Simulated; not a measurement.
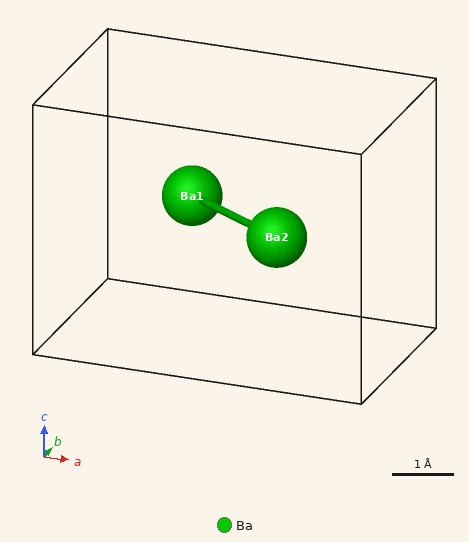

Figure 1. The structure as given in the input (ball-and-stick view of the cell of the calculation, seen slightly off an axis; atoms are numbered from 1 in the order of the input).

# Ba: a changed input and its effect

System: Ba (P6/mmm, 2 atoms in the cell).
Method of run 1: DFT PBE, scalar-relativistic, plane waves, PAW, no spin polarisation.

The structure derives from a Materials Project entry. Text and figures count atoms from 1; the logs count them from 0 in places.

### The input, run 1
```yaml
crystal:
  lattice:
    - [7.125144511, 0.0, 0.0]
    - [-3.5625722556, 6.1705561521, 0.0]
    - [0.0, 0.0, 4.216085474]
  atoms:
    - { symbol: Ba, position: [0.33333333, 0.66666667, 0.5] }
    - { symbol: Ba, position: [0.66666667, 0.33333333, 0.5] }
basis:
  ecutwfc: 420
kpoints:
  mp_grid: { grid: [9, 9, 12] }
hamiltonian:
  xc: pbe
scf:
  occupations: { method: gaussian, width: 0.1 }
output:
  forces: true
  stress: true
  eigenvalues: true
```

Command:
```bash
dft run input.yaml --threads 1 --pin off --max-ram 1331MiB --backend cpu --events-out ev --progress --plain --runs-dir out
```

Hardware: 1 thread of an x86-64 CPU, shared host.

### Output, shortened to warnings, some set-up lines, iterations and results (run 1)
```
Basis set: ecut = 420 eV, 3621 PW (Γ), exchange–correlation on 96×96×60 points (8 copies of the dense FFT grid, shifted against one another)
Symmetry: 24 space group operations
k-points: 84 of 972
Initial density: superposition of atomic densities (neutral atoms: chi_scale 0, normalization atom), corrected by the library's trained network
[...]
SCF iter   1: F=—  HF=-11897.567093 eV  |F-HF|=—  |Δ(HF+E_count)|=         —  Δρ=1.36e-3  dr2=3.58e-3  ethr=1.77e-3  ⟨swp⟩=6.4  Hψ=7838  notcnv=0
SCF iter   2: F=—  HF=-11897.569723 eV  |F-HF|=—  |Δ(HF+E_count)|=   2.63e-3  Δρ=8.12e-4  dr2=1.90e-3  ethr=1.79e-5  ⟨swp⟩=2.1  Hψ=2580  notcnv=0
SCF iter   3: F=—  HF=-11897.571671 eV  |F-HF|=—  |Δ(HF+E_count)|=   1.95e-3  Δρ=2.44e-4  dr2=3.65e-4  ethr=9.50e-6  ⟨swp⟩=2.0  Hψ=1346  notcnv=0
SCF iter   4: F=—  HF=-11897.571913 eV  |F-HF|=—  |Δ(HF+E_count)|=   2.42e-4  Δρ=1.04e-4  dr2=7.56e-5  ethr=1.82e-6  ⟨swp⟩=2.0  Hψ=1334  notcnv=0
SCF iter   5: F=—  HF=-11897.571996 eV  |F-HF|=—  |Δ(HF+E_count)|=   8.28e-5  Δρ=3.83e-5  dr2=7.99e-6  ethr=3.78e-7  ⟨swp⟩=2.0  Hψ=1369  notcnv=0
SCF iter   6: F=—  HF=-11897.572002 eV  |F-HF|=—  |Δ(HF+E_count)|=   5.85e-6  Δρ=1.12e-5  dr2=4.00e-7  ethr=4.00e-8  ⟨swp⟩=2.0  Hψ=1375  notcnv=0
SCF iter   7: F=-11897.572002 eV  HF=-11897.572002 eV  |F-HF|=2.71e-8  |Δ(HF+E_count)|=   2.82e-7  Δρ=2.29e-6  dr2=2.70e-8  ethr=5.00e-10  ⟨swp⟩=7.0  Hψ=6495  notcnv=0
SCF 1 converged in 7 iterations: F = -11897.572002 eV  dr2 = 2.70e-8
SCF converged after 7 iterations
Free energy (F): -11897.572002 eV
Harris-Foulkes:  -11897.572002 eV  (|F-HF|=2.71e-8)
Internal energy: -11897.532925 eV  (E = F + TS)
E sigma→0 (E₀):  -11897.552464 eV
Entropy (-TS):   -0.039077 eV (-19.538 meV/atom)
Fermi energy:    3.163791 eV
--- Per-component energies (eV) ---
  E_band       = -231.599426
  E_kinetic    = 331.276154
  E_local      = -1068.578553  (includes V_loc(G=0)·N_el)
  E_nonlocal   = 114.220998
  E_hartree    = 363.976733
  E_xc         = -331.373510
  E_vxc        = -264.952273  (∫ρ·V_xc dr)
  E_paw        = -10451.642273  (= ΣΔE_a)
  E_vpaw       = -71.518721  (= ΣTr[D̂ρ^β])
  E_aug_tail   = -0.000004  (compensation charges beyond the density's cutoff)
  E_ewald      = -855.412471
  E_smearing   = -0.039077  (= −TS)
  E_closure    = -0.000000  (closes the sum)
  Σ components = -11897.572002   (vs F -11897.572002, Δ=0.00e0)
--- Forces (eV/Å), atoms counted from 1 ---
  atom   1  Ba    -0.00000000    -0.00000000     0.00000000
  atom   2  Ba     0.00000000     0.00000000     0.00000000
  max |Σ_I F_I| component: 2.31e-18 eV/Å
--- Stress (GPa, compression-positive) ---
        0.306030       0.000000       0.000000
        0.000000       0.306030       0.000000
        0.000000       0.000000      -1.004165
  P = ⅓ Tr σ = -0.1307 GPa (-1.307 kbar)
```

The input of run 2 differs as follows (lines with − go, lines with + come):
```diff
-    - [7.125144511, 0.0, 0.0]
-    - [-3.5625722556, 6.1705561521, 0.0]
-    - [0.0, 0.0, 4.216085474]
+    - [7.2545017912, 0.0, 0.0]
+    - [-3.6272508956, 6.2825828429, 0.0]
+    - [0.0, 0.0, 3.9365247412]
-  mp_grid: { grid: [9, 9, 12] }
+  mp_grid: { grid: [6, 6, 10] }
+  populations: true
```

How does run 2 compare with run 1?

With the same functional and potentials, run 2 lies 21.9 meV per atom lower (other lines of the input change too). The volume per atom goes from 92.68 to 89.71 Å³. The SCF takes 6 iterations against 7. The irreducible k-points go from 84 to 42. The plane waves at Γ go from 3621 to 3469.

### Output, shortened to warnings, some set-up lines, iterations and results (run 2)
```
Basis set: ecut = 420 eV, 3469 PW (Γ), exchange–correlation on 100×100×54 points (8 copies of the dense FFT grid, shifted against one another)
Symmetry: 24 space group operations
k-points: 42 of 360
Initial density: superposition of atomic densities (neutral atoms: chi_scale 0, normalization atom), corrected by the library's trained network
[...]
SCF iter   1: F=—  HF=-11897.613667 eV  |F-HF|=—  |Δ(HF+E_count)|=         —  Δρ=1.62e-3  dr2=7.75e-3  ethr=1.77e-3  ⟨swp⟩=6.9  Hψ=3973  notcnv=0
SCF iter   2: F=—  HF=-11897.615294 eV  |F-HF|=—  |Δ(HF+E_count)|=   1.63e-3  Δρ=6.40e-4  dr2=1.21e-3  ethr=3.87e-5  ⟨swp⟩=2.1  Hψ=1292  notcnv=0
SCF iter   3: F=—  HF=-11897.615781 eV  |F-HF|=—  |Δ(HF+E_count)|=   4.87e-4  Δρ=2.83e-4  dr2=3.26e-4  ethr=6.06e-6  ⟨swp⟩=2.6  Hψ=941  notcnv=0
SCF iter   4: F=—  HF=-11897.615865 eV  |F-HF|=—  |Δ(HF+E_count)|=   8.33e-5  Δρ=6.40e-5  dr2=7.96e-6  ethr=1.63e-6  ⟨swp⟩=2.1  Hψ=742  notcnv=0
SCF iter   5: F=—  HF=-11897.615890 eV  |F-HF|=—  |Δ(HF+E_count)|=   2.54e-5  Δρ=1.74e-5  dr2=1.06e-6  ethr=3.98e-8  ⟨swp⟩=2.3  Hψ=803  notcnv=0
SCF iter   6: F=-11897.615891 eV  HF=-11897.615891 eV  |F-HF|=9.38e-8  |Δ(HF+E_count)|=   9.05e-7  Δρ=5.21e-6  dr2=9.80e-8  ethr=5.00e-10  ⟨swp⟩=5.4  Hψ=3199  notcnv=0
SCF 1 converged in 6 iterations: F = -11897.615891 eV  dr2 = 9.80e-8
SCF converged after 6 iterations
Free energy (F): -11897.615891 eV
Harris-Foulkes:  -11897.615891 eV  (|F-HF|=9.38e-8)
Internal energy: -11897.583725 eV  (E = F + TS)
E sigma→0 (E₀):  -11897.599808 eV
Entropy (-TS):   -0.032166 eV (-16.083 meV/atom)
Fermi energy:    3.324661 eV
--- Per-component energies (eV) ---
  E_band       = -226.522876
  E_kinetic    = 332.152215
  E_local      = -1075.200927  (includes V_loc(G=0)·N_el)
  E_nonlocal   = 114.313721
  E_hartree    = 369.698568
  E_xc         = -331.869279
  E_vxc        = -265.640894  (∫ρ·V_xc dr)
  E_paw        = -10451.680780  (= ΣΔE_a)
  E_vpaw       = -71.540834  (= ΣTr[D̂ρ^β])
  E_aug_tail   = -0.000004  (compensation charges beyond the density's cutoff)
  E_ewald      = -854.997239
  E_smearing   = -0.032166  (= −TS)
  E_closure    = 0.000000  (closes the sum)
  Σ components = -11897.615891   (vs F -11897.615891, Δ=0.00e0)
--- Forces (eV/Å), atoms counted from 1 ---
  atom   1  Ba     0.00000000    -0.00000000     0.00000000
  atom   2  Ba    -0.00000000     0.00000000    -0.00000000
  max |Σ_I F_I| component: 2.89e-19 eV/Å
--- Stress (GPa, compression-positive) ---
       -0.057236       0.000000       0.000000
        0.000000      -0.057236      -0.000000
        0.000000      -0.000000       0.108179
  P = ⅓ Tr σ = -0.0021 GPa (-0.021 kbar)
--- Löwdin populations: 2 sites ---
  site symbol       q [e]
     0     Ba      9.1467
     1     Ba      9.1467
  spilling = 0.085332 (of n_electrons = 20.000000)
```

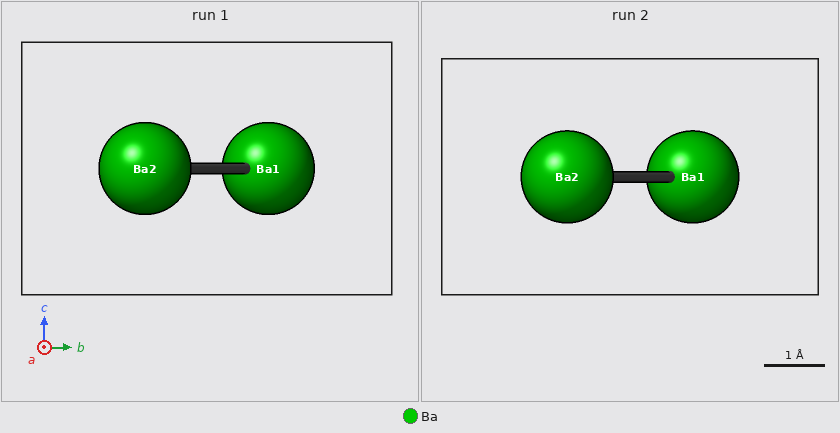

Figure 2. The two input geometries at one scale (ball-and-stick view of the cell of the calculation, along the a axis). The atoms keep their places relative to the cell (all moves are under 0.005 Å). Cell: a = b 7.125 → 7.255 Å (+1.8 %), c 4.216 → 3.937 Å (−6.6 %). Volume −3.2 %. Among the contacts that change: Ba1–Ba1 4.216 → 3.937 Å, Ba1–Ba2 4.114 → 4.188 Å.

### The two runs side by side

```csv
quantity,run 1,run 2
outcome,converged,converged
free energy per atom (eV),−5948.7860,−5948.8079
"energy per atom, smearing taken to zero (eV)",−5948.7762,−5948.7999
gap on the mesh (eV),0.00,0.00
pressure (GPa),−0.13,0.00
volume per atom (Å³),92.68,89.71
largest force (eV/Å),0.000,0.000
SCF iterations,7,6
irreducible k-points,84,42
plane waves at Γ,3621,3469
wall time (shared host),22 s,13 s
```
